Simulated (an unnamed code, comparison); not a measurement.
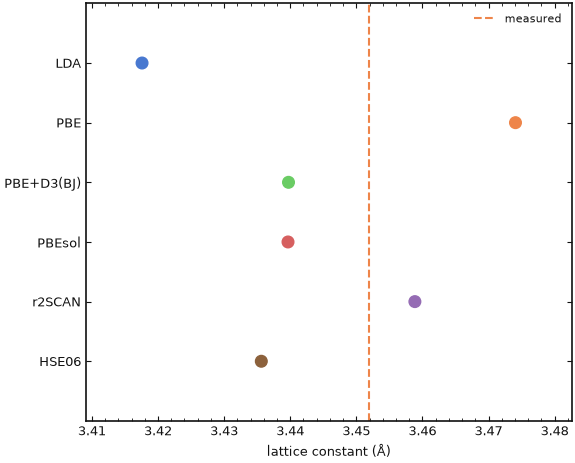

The plot gives the computed lattice constant a (I4_1md, standard setting) by several levels of theory beside the measured value for NbAs (tetragonal NbAs-type), space group I4_1md (No. 109).

Computed with the unnamed code: density functional and related methods for the ideal system with static nuclei, beside a published experiment.

| setting | value |
| --- | --- |
| measurement temperature | 300 K |

The measurement: powder XRD, Rietveld; sintered polycrystal, 4.6% NbAs2.

Settings: LDA: 420 eV, k mesh 18×18×18, own relaxed cell; PBE: 420 eV, k mesh 18×18×18, own relaxed cell; PBE+D3(BJ): 420 eV, k mesh 18×18×18, own relaxed cell; PBEsol: 420 eV, k mesh 20×20×20, own relaxed cell; r2SCAN: 500 eV, k mesh 18×18×18, own relaxed cell; HSE06: 420 eV, k mesh 6×6×6, own relaxed cell.

Question: What is the measured value?

Answer: The measured value is 3.45188 ± 0.00001 Å.

Question: Which level comes nearest, and how far is each from the measurement?

Answer: Nearest: r2SCAN. From nearest to farthest: r2SCAN 3.459 (+0.2 %); PBE+D3(BJ) 3.440 (−0.4 %); PBEsol 3.440 (−0.4 %); HSE06 3.436 (−0.5 %); PBE 3.474 (+0.6 %); LDA 3.418 (−1.0 %) (values in Å).

Question: Do the levels err to one side?

Answer: The measurement lies within the span of the levels: LDA falls short and PBE overshoots, the usual pattern of over- and underbinding.

Caveats: about the measurement: sample contains 4.6% NbAs2 and 0.9% NbO2 impurities; about the measurement and the calculation: same lattice constant of the same tetragonal phase and setting; measured at 300 K, computed for static nuclei; runs made as convergence tests (coarser mesh, lower cutoff, thinner slab) are left out here.

Notes kept with the whole set of runs made for this paper; some concern runs or levels that aren't shown here:
- Warning in the output of PBE, cutoff lowered to 240 eV probe on 8×8×8, PBE, cutoff lowered to 240 eV relax on 18×18×18, PBE, cutoff lowered to 240 eV tight on 18×18×18: Warning: basis.ecutwfc = 240 eV is below the records' recommended 420 eV, and the density's cutoff is lower with it unless basis.ecutrho_ratio is high enough to keep the records' density cutoff: compare with a run at a higher cutoff
- The levels marked 'coarse k mesh' or 'cutoff lowered' are unconverged on purpose, to show what the saving costs.
- The runs used are flagged as follows: the cutoff lies below the one recommended for the datasets (PBE, cutoff lowered to 240 eV probe on 8×8×8, PBE, cutoff lowered to 240 eV relax on 18×18×18, PBE, cutoff lowered to 240 eV tight on 18×18×18).
- The levels differ in their occupations: smearing of 0.15 eV for PBE, coarse k mesh, PBE, PBEsol, r2SCAN; smearing of 0.1 eV for PBE, cutoff lowered to 240 eV, LDA, PBE+D3(BJ); smearing of 0.02 eV for HSE06.

Timing: 16 of the runs behind this (unnamed code; inputs of 4 atoms) took 3.4 s to 19 min of wall time each (median 3.5 min), on 1 to 4 threads of various Arm Neoverse and Intel Xeon processors. Among them: PBEsol single point, 3.4 s on 4 threads; r2SCAN single point, 8.8 s on 4 threads; PBE cell relaxation (5 runs), 45 s to 19 min each on 1 to 2 threads; HSE06 relaxation, 5.4 min on 4 threads; PBE+D3(BJ) cell relaxation, 5.8 min on 2 threads; r2SCAN cell relaxation (2 runs), 4.7 to 7.6 min each on 4 threads. Launch command of the longest: `dft run input.yaml --threads 1 --pin off --max-ram 2560MiB --backend cpu --events-out ev --progress --plain --runs-dir out`. This isn't a like-for-like benchmark. The hosts were shared with other jobs. The unnamed code was a development build.
